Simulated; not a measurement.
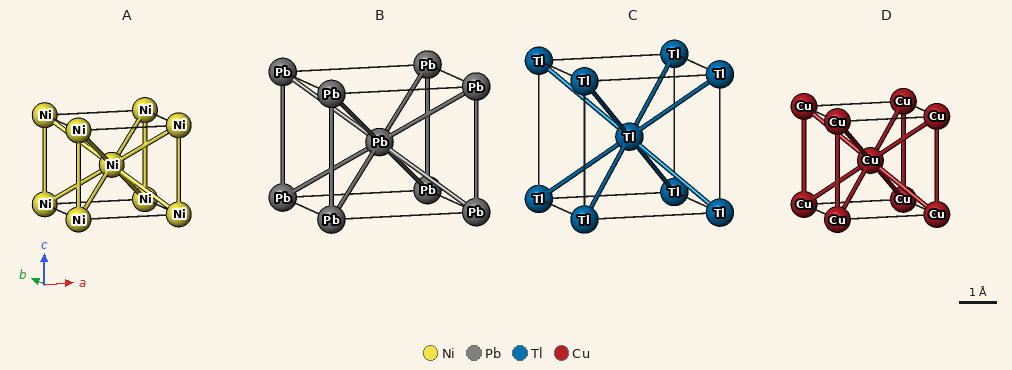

One structure type (space group I4/mmm for the parent) with different elements on its sites, each relaxed in cell and atoms to zero pressure (within 0.1 GPa). The picture is a ball-and-stick view of the conventional cell (2 times the calculation's cell), seen slightly off an axis. Lengths and directions refer to the drawn axes.

Level of theory: DFT r2SCAN, scalar-relativistic, plane waves, PAW. Settings: plane-wave cutoff 500 eV; occupations gaussian; smearing width 0.1 eV. The k-mesh is chosen for each cell (22×22×22, 16×16×16, 20×20×20). Spin polarisation is switched on in some of the runs only.

Give the formulas, and rank the crystals by volume per atom, smallest first.

Answer. A = Ni (10.6 Å³), D = Cu (11.5 Å³), C = Tl (30.1 Å³), B = Pb (31.2 Å³).

Which have a band gap?

Answer. Ni: metallic; Pb: metallic; Tl: metallic; Cu: metallic.

Timing: 4 of the runs behind this (r2SCAN cell relaxation) needed 39 s to 2.7 min of wall time each, on one thread of Arm Neoverse V2 or Intel Xeon Platinum 8488C (Sapphire Rapids). The hosts were shared, and the program was a development build.
